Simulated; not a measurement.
System: W, space group Im-3m (No. 229).

Starting cell:
```xyz
8
Lattice="-3.1544 -3.1544 3.1544 -3.1544 3.1544 -3.1544 3.1544 -3.1544 -3.1544" Properties=species:S:1:pos:R:3 pbc="T T T"
W    -1.5772   -1.5772   -1.5772
W     0.0000    0.0000   -3.1544
W     0.0000   -3.1544    0.0000
W     1.5772   -1.5772   -1.5772
W    -3.1544    0.0000    0.0000
W    -1.5772    1.5772   -1.5772
W    -1.5772   -1.5772    1.5772
W     0.0000    0.0000    0.0000
```

How it was computed, with an electronic-structure code: one atom of a crystal moved along a line, all else fixed, by plane-wave density functional theory with PAW datasets, free energies less that of the undisturbed cell; scalar-relativistic. Level: PBEsol, no spin polarisation.

- wave cutoff: 420 eV
- k mesh: 14×14×14
- occupations: Gaussian
- smearing width: 0.15 eV
- k shift: (0, 0, 0) (mesh steps)
- start: relaxed
- moved atom: 1
- direction: (0.5774, 0.5774, −0.5774) (Cartesian unit vector)

Predict the energy change against displacement. The displacement takes the values −0.45, −0.27, 0.00, 0.36 Å.

The energy rises on both sides of the starting structure, which is therefore the lowest of these points. The energy change is 1.80 eV/cell at displacement −0.45 Å and 1.13 eV/cell at 0.36 Å; the lowest computed point is at displacement 0.00 Å (0.00 eV/cell).

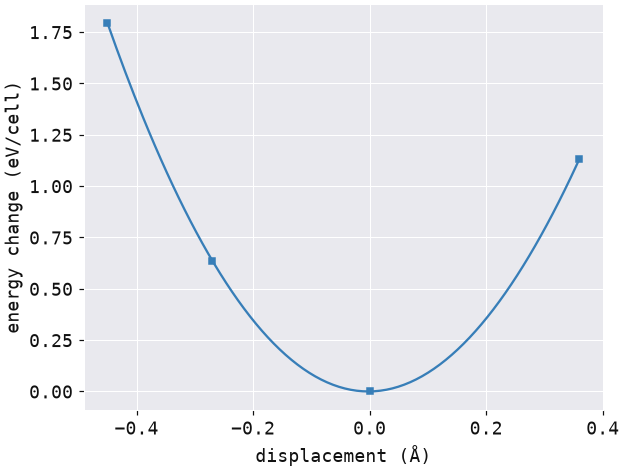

Run times: 4 of the runs behind this (PBEsol single point; inputs of 8 atoms) took 18 to 73 s of wall time each, on one thread of Intel Xeon 6975P-C (Granite Rapids). Launch command: `dft run input.yaml --threads 1 --pin off --max-ram 2560MiB --backend cpu --events-out ev --progress --plain --runs-dir out`. The hosts were shared with other jobs. The program was a development build.
